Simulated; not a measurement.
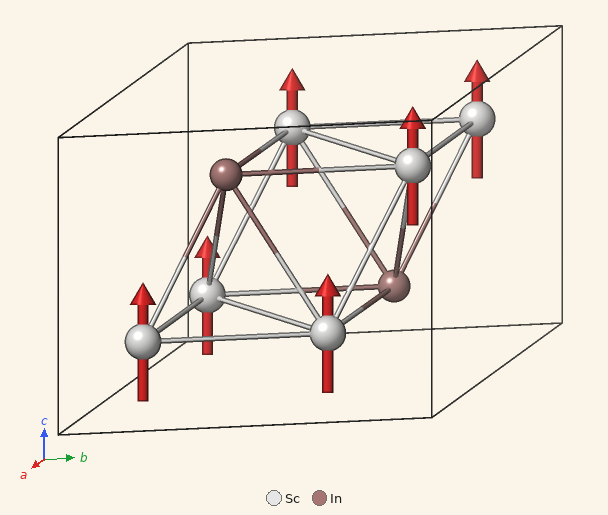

Crystal structure, ball-and-stick style, seen slightly off an axis. The lines enclose the simulation cell; boundary atoms appear with their images. Arrows are the site magnetic moments above 0.25 μB; longer means larger, and red and blue are up and down (without spin-orbit coupling the axis itself is arbitrary).

This is the state reached for Sc₃In. Run with an electronic-structure code, DFT PBE, scalar-relativistic, plane waves, PAW and these settings: a kinetic-energy cutoff of 420 eV, a 6×6×8 grid in reciprocal space, Gaussian smearing of 0.1 eV, collinear spins.

Read the magnetic state from the picture.

Ferromagnetic (within this cell). Site moments: 6 Sc +0.3 μB. The net spin moment of the whole cell is 2.9 μB, including what lies between the atoms and on sites without an arrow.

It goes back to a structure as deposited in the Crystallography Open Database. A relaxation with DFT PBE, scalar-relativistic, plane waves, PAW gave the geometry drawn.

Cost: the PBE cell relaxation behind this (8 atoms in its input) took 3.4 min on one thread of Arm Neoverse V2, with a peak memory of 0.84 GiB. Command: `dft run input.yaml --threads 1 --pin off --max-ram 2560MiB --backend cpu --events-out ev --progress --plain --runs-dir out`. The host was shared, and the program was a development build.
